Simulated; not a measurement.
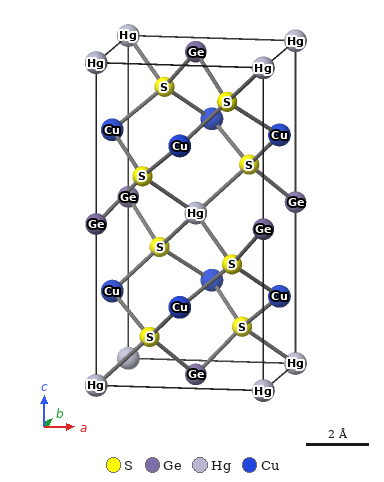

Ball-and-stick representation of a periodic structure, projected slightly off an axis. Thin lines show the conventional unit cell, with boundary atoms drawn in all their periodic places. Cell: a = 5.55 Å, b = 5.55 Å, c = 10.66 Å, α = 90.00°, β = 90.00°, γ = 90.00°.

Provenance: a structure as deposited in the Crystallography Open Database, scaled to 103.2 % of the listed volume; not relaxed. It was run through an electronic-structure code as a DFT input.

### What structure is drawn here?

The material is Cu$_{2}$HgGeS$_{4}$. Space group: I-42m (No. 121). Lattice: body-centred tetragonal. Content of the cell: 4 Cu, 2 Hg, 2 Ge, 8 S (Z = 2). The neighbours of S are two Cu, one Ge and one Hg in a distorted tetrahedral arrangement (about 2.3 Å to Cu, 2.3 Å to Ge, 2.5 Å to Hg). Ge is coordinated by four S in a tetrahedral arrangement at about 2.3 Å. Hg is linked to four S in a tetrahedral arrangement at about 2.5 Å. The coordination shell of Cu holds four S in a tetrahedral arrangement at about 2.3 Å. The bonds build a three-dimensional framework.

Run with DFT, PAW plane waves, r2SCAN and these settings: 500 eV cutoff, k-points about 0.26 Å⁻¹ apart, cold smearing of 0.013 eV, no spin polarisation.

### Is the electronic structure metallic or gapped?

A semiconductor at this level, with a gap of 0.20 eV on the k-mesh.

### How are the electrons shared out in a Bader analysis?

Cu +0.55 e; Hg +0.60 e; Ge +1.29 e; S -0.75 e.

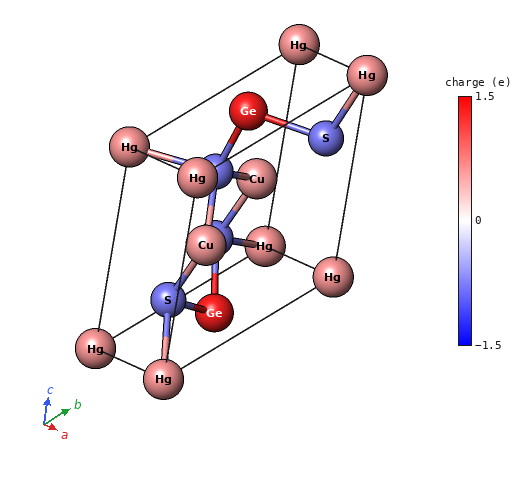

The atoms coloured by those charges. The run's cell of 8 atoms is drawn, so axes and origin can differ from the first picture.

### Can this geometry be taken as optimised?

No. The largest force is 0.62 eV/Å, on S. The pressure is -2.1 GPa, so the cell would contract.

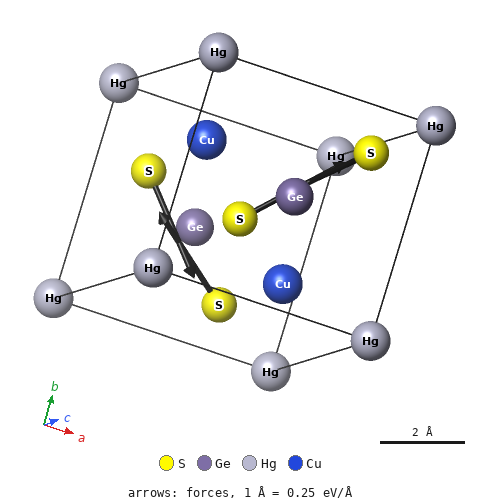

The forces as arrows. The run's cell of 8 atoms is drawn, so axes and origin can differ from the first picture.

Timing: the run behind this (8 atoms in its input) needed 2 min on one thread (processor not recorded). The program was a development build.
